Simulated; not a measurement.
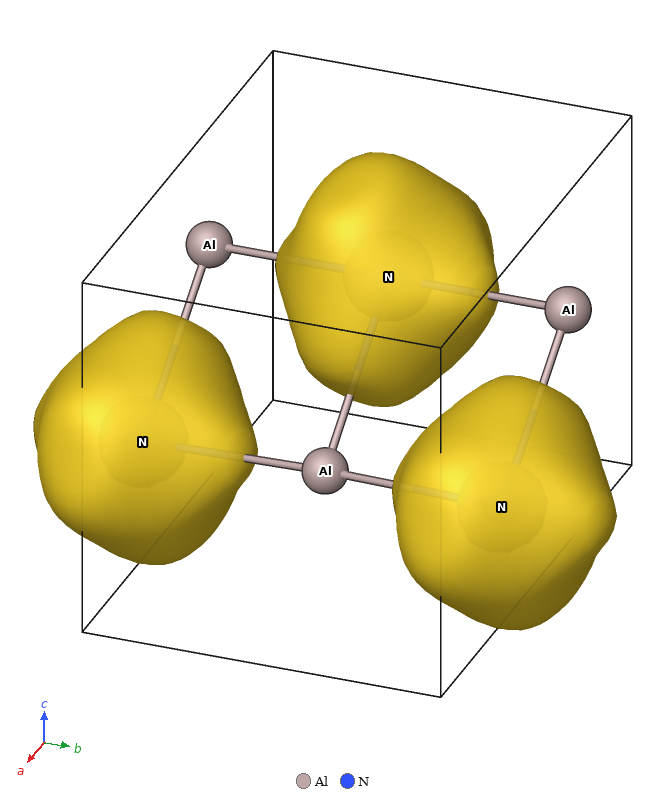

AlN. Isosurface of the electron localisation function at 0.65 (yellow), seen at an oblique angle. Core shells and regions of very low density are left out. Sticks mark near contacts.

Space group Pm; a structure from a database of computed crystals, not necessarily the ambient phase; changed on purpose from its base cell (one atom moved); not relaxed (largest force 0.8 eV/Å).

All numbers below come from DFT PBE, scalar-relativistic, plane waves, PAW.

### What do the ELF domains correspond to?

The surface consists of two regions on N in which the atom's valence shell and bonds are merged, counted in one cell of 4 atoms. Any copies at cell faces, edges or corners count once.

Values along some short contacts:
Al–N (1.87 Å): the ELF peaks at about 0.90 in the valence shell of N, 0.7 Å from its nucleus, and is about 0.85 at the midpoint. Al–N (1.95 Å): the ELF peaks at about 0.85 in the valence shell of N, 0.8 Å from its nucleus, and is about 0.85 at the midpoint.

The PBE single point behind this (4 atoms in its input) needed 18 s of wall time on one thread (processor not recorded). Command: `dft run input.yaml --threads 1 --pin off --max-ram 1331MiB --backend cpu --events-out ev --progress --plain --runs-dir out`. The program was a development build.
